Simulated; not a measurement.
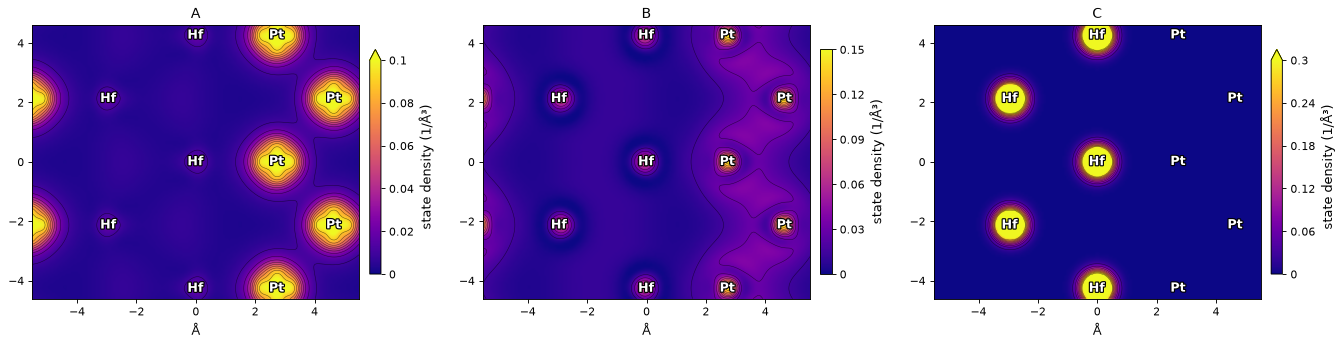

HfPt: densities of the states in three energy windows, on the (100) plane of the conventional cell.

Space group Cmcm; the calculation finds a residual pressure of about 5 GPa at this fixed cell. Spin-orbit coupling, left out here, splits and shifts the levels of such heavy elements, by tenths of an eV up to several eV. The cell comes from a database of computed structures, not from a measurement.

All numbers below come from DFT PBE, scalar-relativistic, plane waves, PAW.

Core electrons are frozen (PAW), so the fields are smoothed inside the atomic spheres.

The windows, about the Fermi level, are −12.37 to −12.25 eV, −9.0 to −6.0 eV and −6.0 to −3.0 eV. Which panel shows which?

Answer. Panel A: −6.0 to −3.0 eV, the middle third of the occupied valence band, mainly Pt 5d (75 %) and Hf 5d (15 %).
Panel B: −9.0 to −6.0 eV, the lower third of the occupied valence band, mainly Pt 6s (35 %), Hf 6s (25 %) and Pt 5d (20 %).
Panel C: −12.37 to −12.25 eV, a separate group of bands (semicore or deep states), mainly Hf 4f (over 95 %).
The characters are Löwdin shares on a minimal set of atomic orbitals.

Run time: 99 s on 1 thread of Arm Neoverse N1, on a shared host, peak memory 0.81 GiB.
